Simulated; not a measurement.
**Run report: Al6P6H (charge +1), single-point calculation**

Al6P6H (defect cell, 13 atoms in the cell, total charge +1), computed with DFT LDA, scalar-relativistic, plane waves, PAW, PAW set soft_1, no spin polarisation.

The structure derives from an entry of the Crystallography Open Database. Figures and captions count atoms from 1; the log counts them from 0 in places.

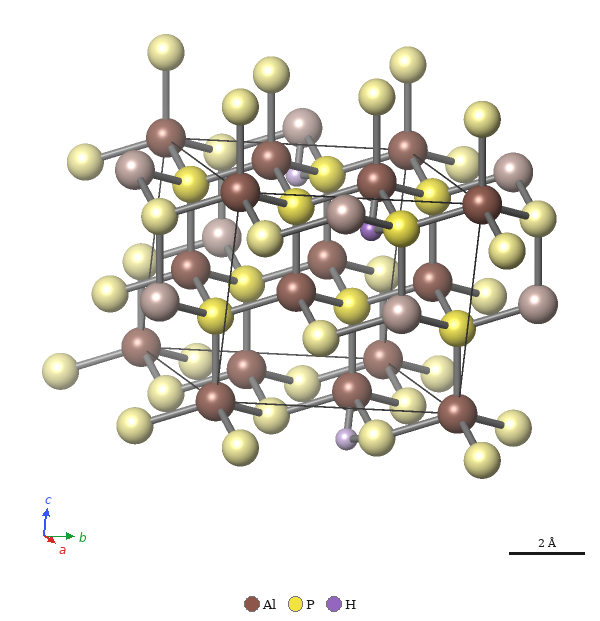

Figure 1. The structure as given in the input (ball-and-stick view of the cell of the calculation, seen slightly off an axis; neighbours outside the cell are drawn fainter).

### Input
```yaml
crystal:
  lattice:
    - [-5.4338979872, -2.7169489936, -2.7169489936]
    - [-2.7169489936, -5.4338979872, 2.7169489936]
    - [-5.4338979872, 2.7169489936, 2.7169489936]
  atoms:
    - { symbol: Al, position: [0.6666666667, 0.6666666667, 0.0] }
    - { symbol: Al, position: [0.3333333333, 0.3333333333, 0.0] }
    - { symbol: Al, position: [0.0, 0.0, 0.0] }
    - { symbol: Al, position: [0.8333333333, 0.3333333333, 0.5] }
    - { symbol: Al, position: [0.5, 0.0, 0.5] }
    - { symbol: Al, position: [0.1666666667, 0.6666666667, 0.5] }
    - { symbol: P, position: [0.5416666667, 0.6666666667, 0.375] }
    - { symbol: P, position: [0.2083333333, 0.3333333333, 0.375] }
    - { symbol: P, position: [0.875, 0.0, 0.375] }
    - { symbol: P, position: [0.7083333333, 0.3333333333, 0.875] }
    - { symbol: P, position: [0.375, 0.0, 0.875] }
    - { symbol: P, position: [0.0416666667, 0.6666666667, 0.875] }
    - { symbol: H, position: [-0.1088005317, 0.5925925926, 0.8263903007] }
total_charge: 1
basis:
  ecutwfc: 420
kpoints:
  mp_grid: { grid: [4, 4, 4] }
hamiltonian:
  xc: lda
  pseudopotentials: { kind: paw, paw: { folder: soft_1 } }
scf:
  occupations: { method: gaussian, width: 0.05 }
output:
  forces: true
  stress: true
  eigenvalues: true
  write_density: true
  write_potential: true
  elf: true
  volumetric_format: npy
```

Launched with:
```bash
dft run input.yaml --threads 4 --pin off --max-ram 8192MiB --backend cpu --events-out ev --progress --plain --runs-dir out
```

### What the program printed
```
Warning: [file] the record states the generating functional pbe (its physics header spells it `PBE`), which answers neither for hamiltonian.xc's functional nor for the lda family's — results may be inconsistent (PPs are generated against a specific XC)
Warning: [file] the record states the generating functional pbe (its physics header spells it `PBE`), which answers neither for hamiltonian.xc's functional nor for the lda family's — results may be inconsistent (PPs are generated against a specific XC)
Warning: [file] the record states the generating functional pbe (its physics header spells it `PBE`), which answers neither for hamiltonian.xc's functional nor for the lda family's — results may be inconsistent (PPs are generated against a specific XC)
Engine: dft, aarch64-unknown-linux-gnu
Pseudopotentials: kind: paw
Pseudopotential: Al, paw, valence charge 3, recommended cutoff 420 eV (normal), [file]
Pseudopotential: P, paw, valence charge 5, recommended cutoff 420 eV (normal), [file]
Pseudopotential: H, paw, valence charge 1, recommended cutoff 420 eV (normal), [file]
Functional definition: SPW92
  exchange = slater_x
  correlation = pw_c
Crystal: 13 atoms, lattice volume = 240.672 Å³
Basis set: ecut = 420 eV, 4671 PW (Γ)
Bands: 37, of which v1, the nominal top of the filled ones, is band 24 counted from 1 (23 counted from 0)
Symmetry: 1 space group operations
Space group: P1 (ITA 1), of the structure as read, at distance tolerance 6.2e-5 Å
k-points: 36 of 64 (time reversal used)
Non-local potential: Al, projectors of the file, l = 0: 2, l = 1: 2, l = 2: 1
Non-local potential: P, projectors of the file, l = 0: 2, l = 1: 2, l = 2: 1
Non-local potential: H, projectors of the file, l = 0: 2, l = 1: 1
PAW form: soft (Blöchl's): semilocal exchange-correlation on the pseudo side does not see the compensation charge
PAW frozen core: Al, regenerated for the run's functional, and the local potential with it (the file was generated under x = pbe(κ = 0.804, μ = 0.2195149727645171), c = pbe(β = 0.06672455060314922))
PAW frozen core: P, regenerated for the run's functional, and the local potential with it (the file was generated under x = pbe(κ = 0.804, μ = 0.2195149727645171), c = pbe(β = 0.06672455060314922))
PAW one-centre angular grid: Al, 110 points (default); XC on 64 Gauss nodes
PAW one-centre angular grid: P, 110 points (default); XC on 64 Gauss nodes
PAW one-centre angular grid: H, 110 points (default); XC on 64 Gauss nodes
Initial density: superposition of atomic densities (chi_scale 0.1, normalization cell, long waves kept (reshape's long-wave potential 0.01 eV rms))
Initial wavefunctions: pseudopotential atomic-orbital guess
Functional: x = slater, c = lda
SCF iter   1: F=—  HF=-7462.639769 eV  |F-HF|=—  |Δ(HF+E_count)|=         —  Δρ=5.09e-2  dr2=8.58e0  ethr=3.10e-3  ⟨swp⟩=10.1  Hψ=8722  notcnv=0  defer=41
preconditioner: auto → Resta (q_TF=auto, 2.085 Å⁻¹)  ε∞=4.4  [insulator: Δε(μ)=1.667 eV  Ē_g=8.987 eV  σ=0.050 eV  W_gap=1.00  n_scr=38 (ndim 8)  ℏωp=16.6 eV  f_vac=0.000  D(μ)=0.00/eV (n_scr^D=0)  ε∞_Penn≈4.4]
SCF iter   2: F=—  HF=-7460.201109 eV  |F-HF|=—  |Δ(HF+E_count)|=    2.44e0  Δρ=2.55e-2  dr2=1.82e0  ethr=3.10e-3  ⟨swp⟩=3.0  Hψ=2915  notcnv=0  defer=238
SCF iter   3: F=—  HF=-7459.603640 eV  |F-HF|=—  |Δ(HF+E_count)|=   5.97e-1  Δρ=4.23e-3  dr2=5.39e-2  ethr=3.10e-3  ⟨swp⟩=2.9  Hψ=2159  notcnv=0  defer=238
SCF iter   4: F=—  HF=-7459.596111 eV  |F-HF|=—  |Δ(HF+E_count)|=   7.53e-3  Δρ=8.42e-4  dr2=2.09e-3  ethr=1.12e-4  ⟨swp⟩=3.3  Hψ=2231  notcnv=0  defer=231
SCF iter   5: F=—  HF=-7459.596667 eV  |F-HF|=—  |Δ(HF+E_count)|=   5.56e-4  Δρ=2.48e-4  dr2=1.99e-4  ethr=4.36e-6  ⟨swp⟩=2.5  Hψ=1965  notcnv=0  defer=229
SCF iter   6: F=—  HF=-7459.596689 eV  |F-HF|=—  |Δ(HF+E_count)|=   2.27e-5  Δρ=4.33e-5  dr2=6.80e-6  ethr=4.14e-7  ⟨swp⟩=2.0  Hψ=1742  notcnv=0  defer=229
SCF iter   7: F=—  HF=-7459.596648 eV  |F-HF|=—  |Δ(HF+E_count)|=   4.18e-5  Δρ=1.08e-5  dr2=5.35e-7  ethr=1.42e-8  ⟨swp⟩=2.0  Hψ=1970  notcnv=0  defer=229
SCF iter   8: F=-7459.596648 eV  HF=-7459.596648 eV  |F-HF|=6.95e-9  |Δ(HF+E_count)|=   6.93e-8  Δρ=2.77e-6  dr2=3.12e-8  ethr=2.08e-10  ⟨swp⟩=23.8  Hψ=14174  notcnv=0
SCF 1 converged in 8 iterations: F = -7459.596648 eV  dr2 = 3.12e-8
  greatest PAW one-centre occupation: 0.776 electrons in one spin orbital (limit 2), on the P atom at site 11 (counted from 0), in its partial waves of l = 0
```

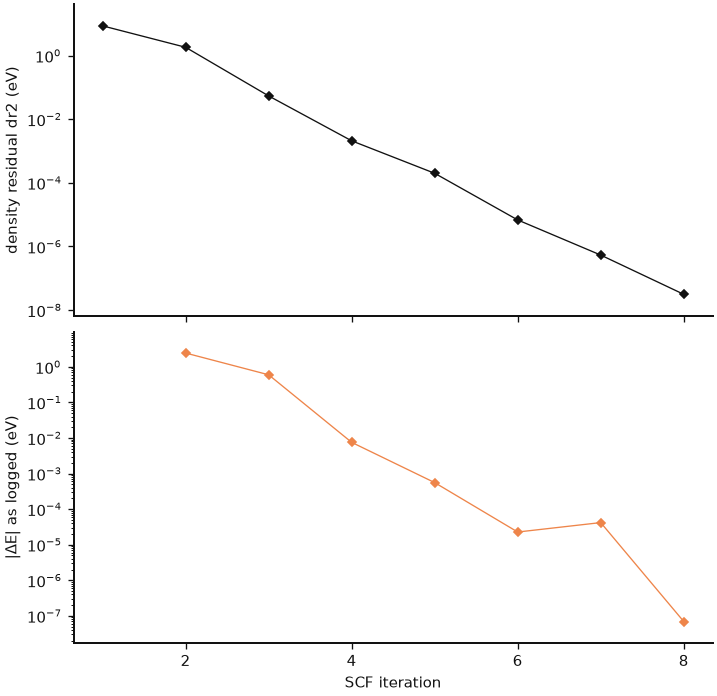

Figure 2. Convergence of the self-consistent field: density residual dr2 and size of the energy change against the SCF iteration. The residual falls at every step.

```
SCF converged after 8 iterations
Free energy (F): -7459.596648 eV
Harris-Foulkes:  -7459.596648 eV  (|F-HF|=6.95e-9)
Internal energy: -7459.596648 eV  (E = F + TS)
E sigma→0 (E₀):  -7459.596648 eV
Fermi energy:    5.526782 eV
--- Per-component energies (eV) ---
  E_band       = 16.556734
  E_kinetic    = 560.687024
  E_local      = -491.677267  (includes V_loc(G=0)·N_el)
  E_nonlocal   = 266.489944
  E_hartree    = 151.798566
  E_xc         = -660.884536
  E_vxc        = -548.859605  (∫ρ·V_xc dr)
  E_paw        = -5847.986233  (= ΣΔE_a)
  E_vpaw       = -73.679166  (= ΣTr[D̂ρ^β])
  E_aug_tail   = -0.001034  (compensation charges beyond the density's cutoff)
  E_ewald      = -1439.061522
  E_core_change = 1.038409  (= ΣΔE_core)
  E_smearing   = -0.000000  (= −TS)
  E_closure    = -0.000000  (closes the sum)
  E_deformation_potential = 12.403516  (in the stress; not in F)
  Σ components = -7459.596648   (vs F -7459.596648, Δ=0.00e0)
--- Forces (eV/Å), atoms counted from 1 ---
  atom   1  Al     0.73309298     2.78219471     4.76882212
  atom   2  Al    -0.39062937     0.64818674    -0.04560195
  atom   3  Al    -0.49701988    -0.31665534     1.02339989
  atom   4  Al     0.15372805    -0.17434854    -0.20091343
  atom   5  Al     0.12759331    -0.17781035    -0.13805017
  atom   6  Al     0.56435430    -0.71295221    -0.67552879
  atom   7  P     -0.18478567    -0.05535091    -0.11457188
  atom   8  P     -0.05914871    -0.00681804     0.13950235
  atom   9  P      0.00118475     0.17236810    -0.05125965
  atom  10  P      0.10081334    -0.16007100    -0.13360338
  atom  11  P      0.13752603     0.04601261    -0.30342965
  atom  12  P     -0.89515767    -0.64846578    -0.96779318
  atom  13  H      0.20845352    -1.39631009    -3.30099265
  max |Σ_I F_I| component: 2.04e-5 eV/Å
--- Stress (GPa, compression-positive) ---
        2.333092       0.203860       0.336971
        0.203860       3.756547       1.608262
        0.336971       1.608262       6.202491
  P = ⅓ Tr σ = 4.0974 GPa (40.974 kbar)
--- Band table (eV; the first three rows and the last of 36) ---
  k-point 0: bands = ["-7.6507", "-5.6456", "-4.6027", "-4.3388", "-4.0459", "-3.9956", "-2.3445", "-0.6308", "-0.1129", "0.1935", "0.2992", "1.0297", "1.2805", "1.9741", "2.0029", "2.6189", "3.0308", "3.1417", "3.7136", "3.9155", "4.1781", "5.0296", "5.0891", "5.1561", "6.4483", "7.5200", "7.9275", "8.3374", "8.6066", "8.9748", "9.0606", "9.3263", "9.5438", "9.7754", "9.9420", "9.9688", "10.0604"]
  k-point 1: bands = ["-7.6036", "-5.6220", "-4.8566", "-4.3410", "-4.0578", "-3.9935", "-2.3058", "-0.1667", "-0.0224", "0.2609", "0.3173", "0.9897", "1.3054", "1.8473", "1.9672", "2.6930", "3.1687", "3.2714", "3.5655", "3.8457", "3.9162", "4.2373", "4.9886", "5.0350", "6.6163", "7.8306", "7.9315", "8.2086", "8.6798", "8.8445", "9.0732", "9.5658", "9.9962", "10.1342", "10.1674", "10.3359", "10.3562"]
  k-point 2: bands = ["-7.5526", "-5.5761", "-5.1115", "-4.3417", "-4.0697", "-3.9914", "-2.2581", "-0.2024", "0.1292", "0.3027", "0.8228", "1.3513", "1.4933", "1.8862", "1.9449", "1.9773", "2.9551", "3.2792", "3.3549", "3.4607", "3.8722", "4.3100", "4.8993", "4.9092", "6.6978", "8.0608", "8.1864", "8.3099", "8.3745", "8.6115", "8.9603", "9.7664", "10.1706", "10.3801", "10.4475", "10.7548", "10.9265"]
  k-point 35: bands = ["-7.4342", "-5.4528", "-5.0054", "-4.6705", "-4.6203", "-4.0411", "-1.7479", "-0.5572", "-0.2637", "0.5400", "0.7803", "1.4493", "1.9521", "2.3814", "2.7473", "2.9143", "3.1644", "3.3850", "3.5256", "3.8174", "3.8729", "3.9958", "4.2904", "4.3505", "5.8974", "6.9230", "7.7210", "7.9643", "8.3991", "8.5877", "8.7942", "9.2254", "9.5075", "9.7621", "9.8602", "9.8818", "9.9600"]
```

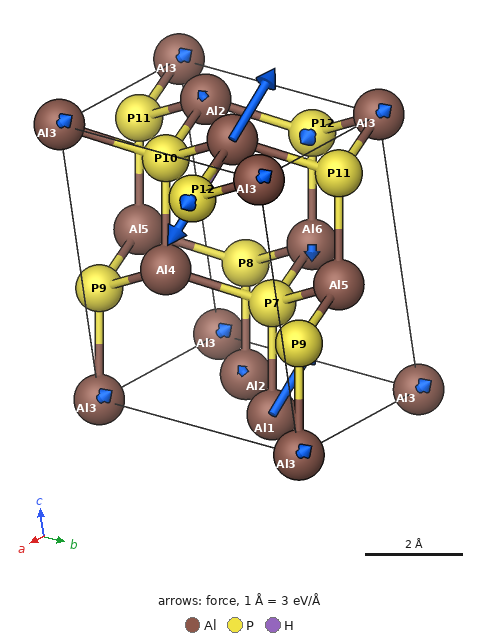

Figure 3. Forces on the atoms as blue arrows (ball-and-stick view of the cell of the calculation, seen slightly off an axis; atoms are numbered from 1 in the order of the input); the smallest are left out. The largest act on Al1 (5.57 eV/Å); H13 (3.59 eV/Å). The geometry is not a stationary point of this energy.

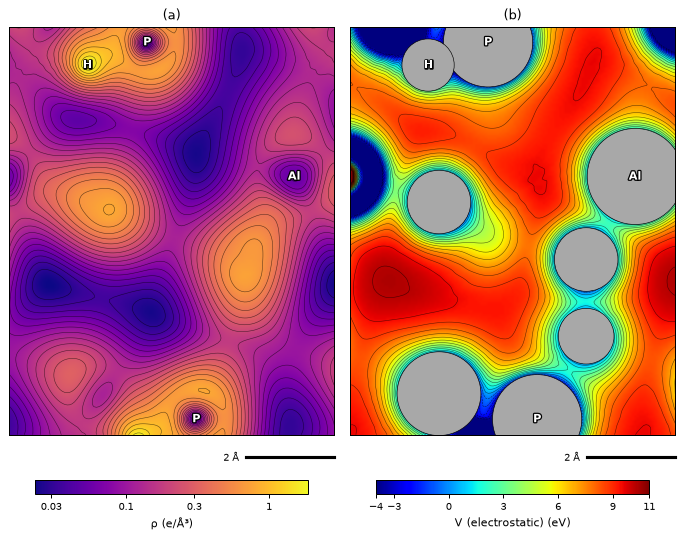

Figure 4. (a) valence charge density (pseudo); (b) electrostatic potential (local pseudopotential plus Hartree) felt by an electron on the (011̄) plane of the calculation cell. Grey discs, where drawn, cover atomic cores. The section cuts through Al, P and H sites. P–H (1.45 Å): ρ is about 0.91 e/Å³ halfway. Away from the nuclei the density in this plane falls to 0.02 e/Å³ at its lowest. Outside the cores the potential energy rises away from the atoms and is highest about 2.2 Å from the nearest atoms; outside the discs it spans about 14 eV, and its zero is arbitrary. Core electrons are frozen (PAW), so the fields are smoothed inside the atomic spheres.

### Key numbers

```json
{"quantity": "outcome", "value": "converged"}
{"quantity": "electrons treated", "value": "48"}
{"quantity": "free energy", "value": "−7459.5966 eV"}
{"quantity": "Fermi energy", "value": "5.527 eV"}
{"quantity": "gap on the k-point mesh", "value": "0.74 eV"}
{"quantity": "pressure", "value": "4.10 GPa"}
{"quantity": "largest force (length of the vector)", "value": "5.570 eV/Å"}
{"quantity": "hardware", "value": "4 threads of Arm Neoverse N1, 98 GiB of memory available, shared host"}
{"quantity": "wall time", "value": "17 s (CPU time 65 s)"}
{"quantity": "peak memory", "value": "0.6 GiB"}
```

The program warns: the PAW datasets were made with another functional.
